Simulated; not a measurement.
# Calculations on CuCl

## 1. Relaxation

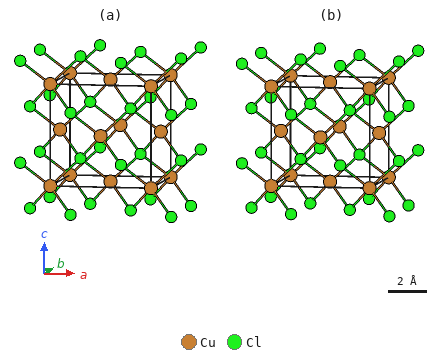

The structure of solid CuCl (set up in F-43m) before (left) and after (right) a relaxation, at one scale.

The picture is a ball-and-stick view of the conventional cell (4 times the calculation's cell), seen slightly off an axis. Lengths and directions refer to the drawn axes.

These are results of an electronic-structure code, DFT PBEsol, scalar-relativistic, plane waves, PAW, not measurements.

Input file:
```yaml
crystal:
  lattice:
    - [0.0, 2.7101, 2.7101]
    - [2.7101, 0.0, 2.7101]
    - [2.7101, 2.7101, 0.0]
  atoms:
    - { symbol: Cu, position: [0.0, 0.0, 0.0] }
    - { symbol: Cl, position: [0.75, 0.75, 0.75] }
basis:
  ecutwfc: 420
kpoints:
  mp_grid: { grid: [12, 12, 12] }
hamiltonian:
  xc: pbesol
scf:
  occupations: { method: gaussian, width: 0.02 }
output:
  forces: true
  stress: true
  eigenvalues: true
relax:
  adjacent_minimum: "off"
  f_tol: 0.005
  max_steps: 80
  cell: { stress_tol: 0.05 }
```

**What changed between the two?**

The energy falls by 17.9 meV per atom in 3 accepted moves (4 points after the start). All forces vanish by symmetry, so only the cell relaxes. Pressure: −3.80 GPa at the start and −0.03 GPa at the end. The SCF was repeated once at an unchanged geometry on a basis and grid sized afresh for the cell, which shifted the energy by 0.5 meV per atom at most. No atom moves by more than 0.005 Å relative to the cell. The volume changes by −7.0 %, with a = b = c 5.420 → 5.291 Å (−2.4 %). Among the contacts that change: Cu1–Cl2 2.347 → 2.291 Å. The space group stays F-43m (No. 216).

## 2. Relaxation

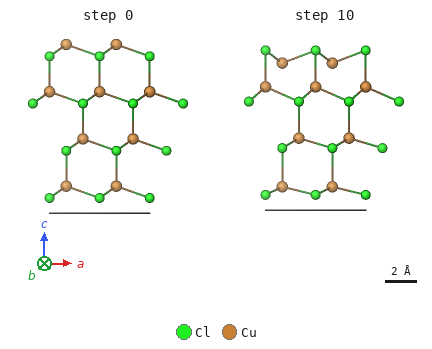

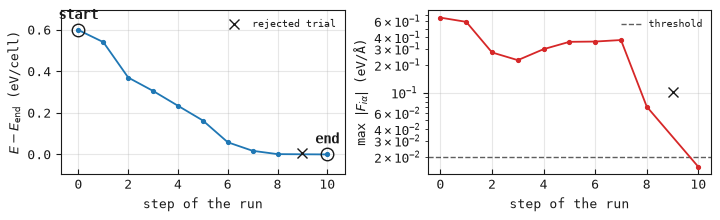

First and last geometry of a relaxation of a slab of composition CuCl (cut from the F-43m phase), with the history of the run. Style: ball-and-stick. Shown: the 2 × 1 repeat of the cell, outlined in the plane, without the vacuum, along the b axis.

Case: (1 1 1) slab, atoms relaxed. The slab is the (1 1 1) face of CuCl.

These are results of DFT PBEsol, scalar-relativistic, plane waves, PAW, not measurements.

Input
```yaml
crystal:
  lattice:
    - [3.7412330494, 0.0, 0.0]
    - [-1.8706165247, 3.2400028622, 0.0]
    - [0.0, 0.0, 24.9277879781]
  atoms:
    - { symbol: Cl, position: [0.0, 0.0, 0.3008690545] }
    - { symbol: Cu, position: [0.3333333333, 0.6666666667, 0.3315045846] }
    - { symbol: Cl, position: [0.3333333333, 0.6666666667, 0.4234111748] }
    - { symbol: Cu, position: [0.6666666667, 0.3333333333, 0.4540467049] }
    - { symbol: Cl, position: [0.6666666667, 0.3333333333, 0.5459532951] }
    - { symbol: Cu, position: [0.0, 0.0, 0.5765888252] }
    - { symbol: Cl, position: [0.0, 0.0, 0.6684954154] }
    - { symbol: Cu, position: [0.3333333333, 0.6666666667, 0.6991309455] }
basis:
  ecutwfc: 420
kpoints:
  mp_grid: { grid: [9, 9, 1] }
hamiltonian:
  xc: pbesol
scf:
  occupations: { method: gaussian, width: 0.05 }
output:
  forces: true
  eigenvalues: true
relax:
  adjacent_minimum: "off"
  f_tol: 0.02
  max_steps: 60
efield:
  axis: 3
  dipole_correction: true
```

### Read the history and describe the run.

It converged. After 9 accepted moves (10 points after the start) the energy has fallen by 0.599 eV per cell of the calculation. Largest force component: 0.66 eV/Å at the start, 0.016 eV/Å at the end. The line search rejected the trial step at point 9 of the run, counted from 0. The atom that moves furthest relative to the layer's centre is Cu8 (1.20 Å along the normal (−c)). By element the largest moves are Cu 1.20 Å, Cl 0.38 Å. The cell stays as it was. Some distances before and after: Cu2–Cl3 2.291 → 2.499 Å, Cl5–Cu6 2.291 → 2.361 Å, Cl1–Cu2 2.291 → 2.222 Å, Cl3–Cu4 2.291 → 2.254 Å. Among the angles between lasting bonds that change: Cu6–Cl7–Cu8 109.5° → 69.2°, Cl1–Cu2–Cl3 109.5° → 103.6°, Cu2–Cl1–Cu2 109.5° → 114.6°. The run took about 2.4 core-minutes on a shared host.

## 3. A change

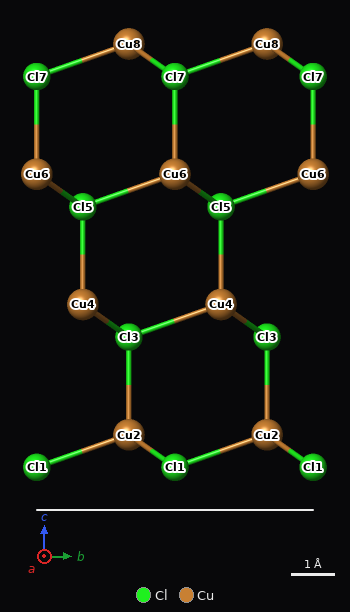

The starting point is a (1 1 1) slab of CuCl as cut from the relaxed bulk. The picture is a ball-and-stick view of the 1 × 2 repeat of the cell, outlined in the plane, without the vacuum, seen along the a axis.

Level of theory: DFT PBEsol, scalar-relativistic, plane waves, PAW. (plane-wave cutoff 420 eV; occupations gaussian; no spin polarisation) The k-mesh is chosen for each cell (12×12×12, 9×9×1). Smearing widths differ between the runs.

The variant: The atoms of the slab are relaxed at the bulk's in-plane cell.

### What is the effect?

The surface energy (mean of the two faces) falls from 0.57 to 0.17 J/m². The top spacing, between the Cu and Cl planes, goes from 0.76 to -0.82 Å (−207.4 %), the bottom one (Cl to Cu) from 0.76 to 0.52 Å (−31.6 %). The work function of the top face goes from 3.15 to 3.75 eV. The cell stays as it was. The largest move relative to the layer's centre is that of Cu8, 1.20 Å along the normal (−c). Largest moves by element: Cu 1.20 Å, Cl 0.38 Å. Near-neighbour distances before and after: Cl–Cu 2.291 → 2.222 to 2.499 Å.

The changed structure in the same view:

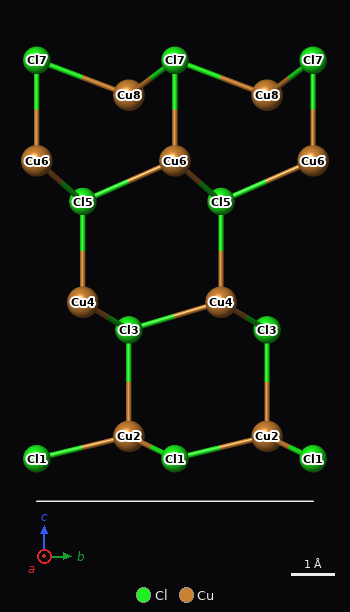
